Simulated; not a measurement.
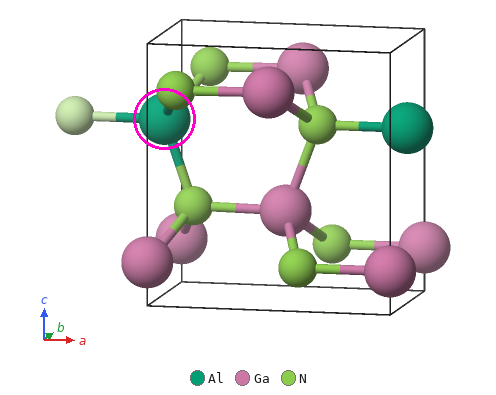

Crystal structure, ball-and-stick style, seen slightly off an axis. Atoms at the boundary of the conventional unit cell (the box) are drawn once for each face, edge or corner they touch. The neighbours of the ringed atom that lie outside the box are added in fainter colours.

Size of the cell: a = 5.15 Å, b = 3.17 Å, c = 5.48 Å, α = 90.00°, β = 90.04°, γ = 90.00°.

Count the atoms and give the formula.

Answer. AlGa$_{3}$N$_{4}$. The cell holds 1 Al, 3 Ga, 4 N, counting shared atoms by their share.

What sits at the ringed site, and what is around it?

Answer. It is the only aluminium atom in the cell, bonded to four N in a tetrahedral arrangement at about 1.9 Å.

What is the Hermann-Mauguin symbol of the space group?

Answer. Pm (No. 6).

What surrounds each Ga atom?

Answer. Each Ga has four N in a tetrahedral arrangement at about 1.9 Å.

Is the bonded network molecular, chain-like, layered or three-dimensional?

Answer. The bonds build a three-dimensional framework.

The structure comes from a structure listed in the Materials Project. The atoms were relaxed in a fixed cell with DFT r2SCAN, scalar-relativistic, plane waves, PAW.

Time and hardware: the r2SCAN relaxation behind this (8 atoms in its input) took 39 s of wall time on 2 threads of Intel Xeon 6975P-C (Granite Rapids), with a peak memory of 0.69 GiB. Launch command: `dft run input.yaml --threads 2 --pin off --max-ram 5120MiB --backend cpu --events-out ev --progress --plain --runs-dir out`. The host was shared, so the time is rough. The program was a development build.
